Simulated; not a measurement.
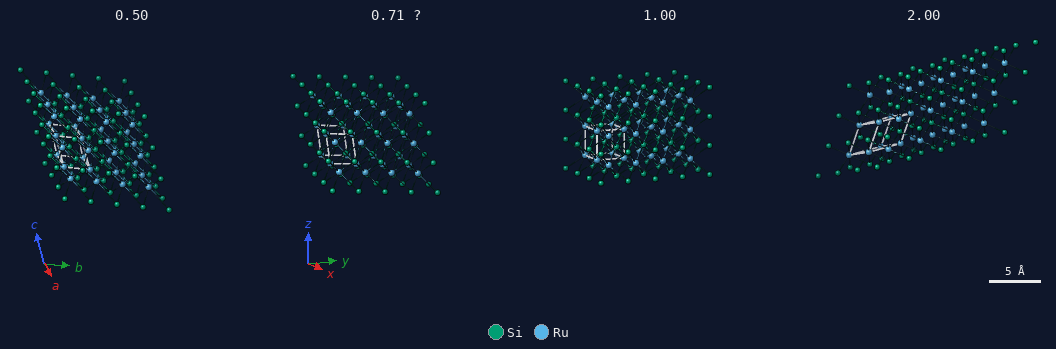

Energy scan for solid SiRu (Pm-3m), in which the ratio of the cell's length along [111] to its lengths across, counted as 1 for the reference, is changed at fixed volume (a trigonal path), with the atoms kept at their fractional coordinates. x, y and z are the Cartesian axes of the input. The picture is a ball-and-stick view of the cell of the calculation, repeated 2 × 3 × 2 with one cell outlined, seen slightly off an axis.

The calculation used DFT LDA, scalar-relativistic, plane waves, PAW. Set-up: plane-wave cutoff 420 eV; k-point mesh 18 × 18 × 18; occupations gaussian; smearing width 0.15 eV; no spin polarisation. Energies (free energies at the smearing named) are counted from the cell as listed in its source, which wasn't relaxed.

```json
{"axial ratio over its reference value": "0.50", "E − E(ref) (meV/atom)": "8715"}
{"axial ratio over its reference value": "0.60", "E − E(ref) (meV/atom)": "3722"}
{"axial ratio over its reference value": "0.71", "E − E(ref) (meV/atom)": "?"}
{"axial ratio over its reference value": "0.85", "E − E(ref) (meV/atom)": "174"}
{"axial ratio over its reference value": "0.93", "E − E(ref) (meV/atom)": "25"}
{"axial ratio over its reference value": "1.00", "E − E(ref) (meV/atom)": "0"}
{"axial ratio over its reference value": "1.08", "E − E(ref) (meV/atom)": "24"}
{"axial ratio over its reference value": "1.20", "E − E(ref) (meV/atom)": "124"}
{"axial ratio over its reference value": "1.41", "E − E(ref) (meV/atom)": "371"}
{"axial ratio over its reference value": "1.70", "E − E(ref) (meV/atom)": "695"}
{"axial ratio over its reference value": "2.00", "E − E(ref) (meV/atom)": "831"}
```

> Estimate the missing energy from the other rows, and compare with the calculation.

A straight line between the two neighbours gives 2161 meV/atom. A cubic through the four nearest rows (0.50, 0.60, 0.85, 0.93) gives, with Lagrange weights, (−0.2251)(8715) + (0.7840)(3722) + (0.7260)(174) + (−0.2849)(25) = 1076 meV/atom. The calculation gives 1277 meV/atom, so the cubic is 201 meV/atom too low and the straight line 884 meV/atom too high, as the curve bends upwards here.

The whole profile:

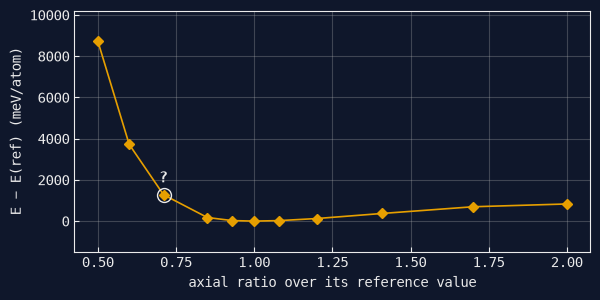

Cost: 11 of the runs behind this (LDA single point; inputs of 2 atoms) took 2 to 7.1 s of wall time each (median 5.9 s), on one thread (processor not recorded). The program was a development build.
